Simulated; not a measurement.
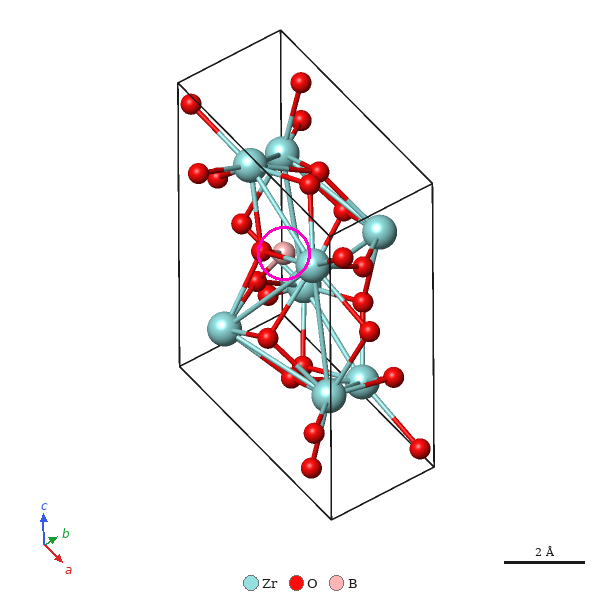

A ball-and-stick rendering, viewed slightly off an axis. The wireframe shows the supercell. The host is ZrO$_{2}$, in a cell of 24 sites, and the cell carries a charge of +2. A ring marks the defect's site.

What imperfection does the supercell contain?

Answer. An interstitial boron atom. It is bonded to two O in a bent arrangement at about 1.4 Å.

Theory: DFT PBEsol, scalar-relativistic, plane waves, PAW. Numerical settings: a basis cut at 420 eV, a 2×2×2 k-point grid, Gaussian smearing of 0.01 eV, collinear spins.

Does the defect carry a magnetic moment?

Answer. Yes, 1.0 μB in the cell.

The atoms were relaxed in the host's cell with DFT PBEsol, scalar-relativistic, plane waves, PAW.

The PBEsol relaxation behind this (25 atoms in its input) needed 70 s (wall time) on 4 threads of Intel Xeon 6975P-C (Granite Rapids), with a peak memory of 1.1 GiB. The machine was shared, so the time is rough. The program was a development build.
